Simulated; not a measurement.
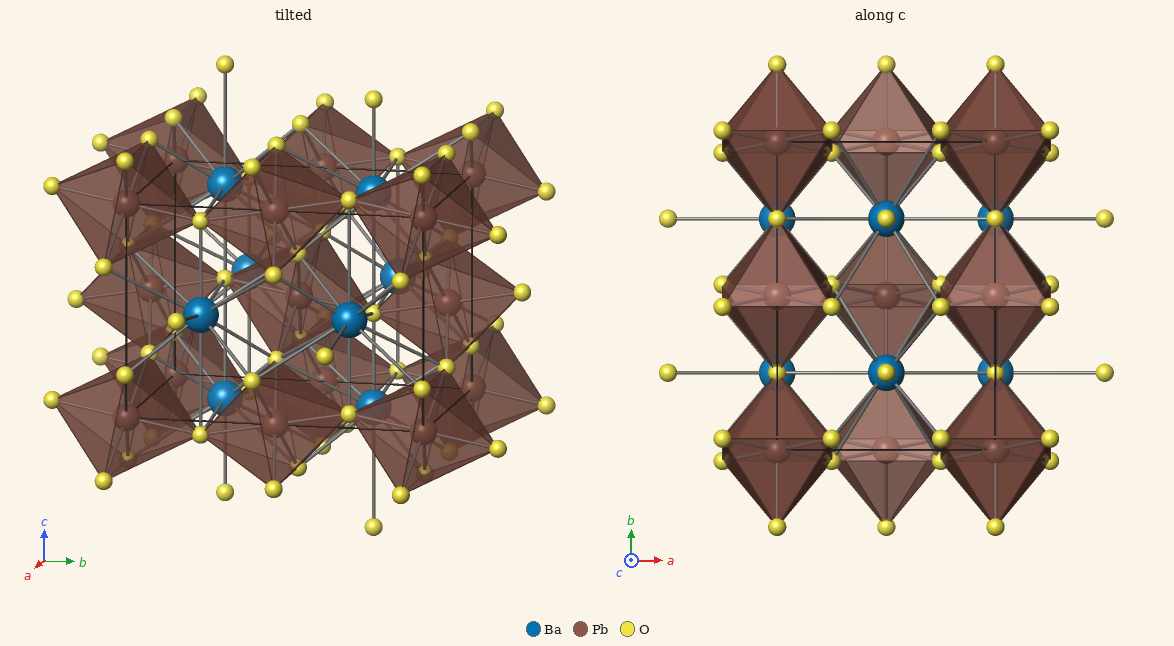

The figure gives a polyhedral picture of the atoms, viewed slightly off an axis and along the c axis. The box is the conventional unit cell; atoms on or close to its faces, edges and corners are drawn wherever they repeat. Some atoms of the next cells are drawn as well.

BaPbO3, space group Imma (No. 74), a = 6.046 Å, b = 8.535 Å, c = 6.118 Å, α = 90.00°, β = 90.00°, γ = 90.00°. The model was built from a structure listed in the Materials Project. Earlier steps of the study may have refined or changed the cell and positions. A calculation with the program used it as input.

This one geometry was computed with an electronic-structure code (DFT, plane waves, PAW) at four levels of theory: PBE, HSE06, PBE0 and r2SCAN. It was relaxed beforehand with r2SCAN.

Question: Which level gives the highest pressure at this volume, and what does that say about its equilibrium volume?

Answer: Highest: PBE (4.2 GPa), which points to the largest equilibrium volume. Lowest, with the smallest volume: HSE06 (-1.9 GPa) and PBE0 (-2.1 GPa). Levels within 0.5 GPa of each other can't be told apart.

Question: How does the band gap change with the level of theory?

Answer: PBE: a gap of 0.22 eV, direct; r2SCAN: a gap of 0.29 eV, direct; HSE06: a gap of 0.50 eV, direct; PBE0: a gap of 1.11 eV, direct.

Question: Collect the results in a table.

Answer:
| level | cutoff (eV) | k-mesh of the run's cell | gap (eV) | pressure (GPa) |
| --- | --- | --- | --- | --- |
| PBE | 420 | 6×6×6 | 0.22 | 4.2 |
| HSE06 | 420 | 4×4×4 | 0.50 | -1.9 |
| PBE0 | 420 | 4×4×4 | 1.11 | -2.1 |
| r2SCAN | 500 | 6×6×6 | 0.29 | 0.0 |

Gaps are taken on the k-mesh, the band path or extra points of each run.

Wall-clock times with 10 atoms in the input: PBE band structure, 37 s; r2SCAN single point, 54 s; PBE0 single point, 12 min; HSE06 single point, 13 min. They ran on 4 threads of Intel Xeon at 2.5 GHz (Skylake/Cascade Lake). Launch command: `dft run input.yaml --threads 4 --pin off --max-ram 6451MiB --backend cpu --events-out ev --progress --plain --runs-dir out`. The times give a sense of scale, and aren't a controlled comparison. The hosts were shared, and the program was a development build.
